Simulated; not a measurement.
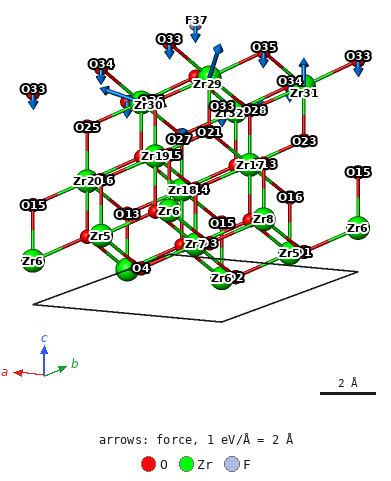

Starting geometry of a slab of composition Zr₁₂O₂₄F (cut from the Fm-3m phase) with the computed forces as blue arrows. Style: ball-and-stick. Shown: the cell of the calculation, outlined in the plane, without the vacuum (origin shifted), from a free direction.

Case: 1 F a cell, anchor, over a top O site. The slab is the (1 1 1) face of ZrO2 with F on it. 16 atoms are held fixed.

Computed with DFT PBE+D3(BJ), scalar-relativistic, plane waves, PAW.

Input file:
```yaml
crystal:
  lattice:
    - [7.1949025124, 0.0, 0.0]
    - [-3.5974512562, 6.2309683535, 0.0]
    - [0.0, 0.0, 25.3432666268]
  atoms:
    - { symbol: O, position: [0.5, 0.5, 0.3156657] }
    - { symbol: O, position: [0.5, 0.0, 0.3156657] }
    - { symbol: O, position: [0.0, 0.5, 0.3156657] }
    - { symbol: O, position: [0.0, 0.0, 0.3156657] }
    - { symbol: Zr, position: [0.3333333333, 0.1666666667, 0.3446409175] }
    - { symbol: Zr, position: [0.3333333333, 0.6666666667, 0.3446409175] }
    - { symbol: Zr, position: [0.8333333333, 0.1666666667, 0.3446409175] }
    - { symbol: Zr, position: [0.8333333333, 0.6666666667, 0.3446409175] }
    - { symbol: O, position: [0.6666666667, 0.3333333333, 0.373616135] }
    - { symbol: O, position: [0.6666666667, 0.8333333333, 0.373616135] }
    - { symbol: O, position: [0.1666666667, 0.3333333333, 0.373616135] }
    - { symbol: O, position: [0.1666666667, 0.8333333333, 0.373616135] }
    - { symbol: O, position: [0.8333333333, 0.6666666667, 0.43156657] }
    - { symbol: O, position: [0.8333333333, 0.1666666667, 0.43156657] }
    - { symbol: O, position: [0.3333333333, 0.6666666667, 0.43156657] }
    - { symbol: O, position: [0.3333333333, 0.1666666667, 0.43156657] }
    - { symbol: Zr, position: [0.6666666667, 0.3333333333, 0.4602712159] }
    - { symbol: Zr, position: [0.6666666667, 0.8333333333, 0.4602712159] }
    - { symbol: Zr, position: [0.1666666667, 0.3333333333, 0.4602712159] }
    - { symbol: Zr, position: [0.1666666667, 0.8333333333, 0.4602712159] }
    - { symbol: O, position: [0.0, 0.5, 0.4897283674] }
    - { symbol: O, position: [0.0, 0.0, 0.4897283674] }
    - { symbol: O, position: [0.5, 0.5, 0.4897283674] }
    - { symbol: O, position: [0.5, 0.0, 0.4897283674] }
    - { symbol: O, position: [0.1666666667, 0.8333333333, 0.5456007522] }
    - { symbol: O, position: [0.1666666667, 0.3333333333, 0.5456007522] }
    - { symbol: O, position: [0.6666666667, 0.8333333333, 0.5456007522] }
    - { symbol: O, position: [0.6666666667, 0.3333333333, 0.5456007522] }
    - { symbol: Zr, position: [0.0, 0.5, 0.5747655625] }
    - { symbol: Zr, position: [0.0, 0.0, 0.5747655625] }
    - { symbol: Zr, position: [0.5, 0.5, 0.5747655625] }
    - { symbol: Zr, position: [0.5, 0.0, 0.5747655625] }
    - { symbol: O, position: [0.3333333333, 0.6666666667, 0.6062903048] }
    - { symbol: O, position: [0.3333333333, 0.1666666667, 0.6062903048] }
    - { symbol: O, position: [0.8333333333, 0.6666666667, 0.6062903048] }
    - { symbol: O, position: [0.8333333333, 0.1666666667, 0.6062903048] }
    - { symbol: F, position: [0.8333333333, 0.1666666667, 0.6887579689], spin: 1.0 }
basis:
  ecutwfc: 420
kpoints:
  mp_grid: { grid: [3, 3, 1] }
hamiltonian:
  xc: pbe
  dispersion: d3bj
scf:
  occupations: { method: gaussian, width: 0.05 }
output:
  forces: true
  eigenvalues: true
  populations: true
magnetization:
  spin_polarized: true
relax:
  adjacent_minimum: "off"
  f_tol: 0.04
  max_steps: 100
  constraints: [{ sites: [0, 1, 2, 3, 4, 5, 6, 7, 8, 9, 10, 11, 12, 13, 14, 15] }]
efield:
  axis: 3
  dipole_correction: true
  ramp_width: 0.04
```

Command:
```bash
dft run input.yaml --threads 8 --pin off --max-ram 20480MiB --backend cpu --events-out ev --progress --plain --runs-dir out
```

What follows when this structure is relaxed?

Answer. It isn't relaxed: the largest force vector, on Zr atoms, is 0.89 eV/Å. The final displacements have little in common with the starting forces (cosine between the two patterns 0.27). The atom that moves furthest is F37 (0.29 Å along the normal (−c)). By element the largest moves are F 0.29 Å, O 0.19 Å, Zr 0.08 Å. The cell stays as it was. Among the contacts that change: Zr29–Zr30 3.597 → 3.474 Å, Zr31–O33 2.225 → 2.346 Å, O26–Zr31 2.205 → 2.107 Å, Zr29–O33 2.225 → 2.139 Å. Among the angles between lasting bonds that change: Zr29–O36–Zr30 107.9° → 113.7°, Zr29–O25–Zr30 109.4° → 106.1°, Zr20–O25–Zr29 109.6° → 112.7°. After 8 accepted moves (11 points after the start) the energy has fallen by 0.122 eV per cell of the calculation. The largest force component left free by the constraints goes from 0.8 to 0.0085 eV/Å. The line search rejected the trial steps at points 6, 8, 10 of the run, counted from 0. Cost: 2.6 min on 8 threads of Intel(R) Xeon(R) Platinum 8559C (Emerald Rapids) (shared host), peak memory 5 GiB.

Limits of the set-up: the periodic images lie only 7.2 Å apart, so the values are limited by the cell's size.
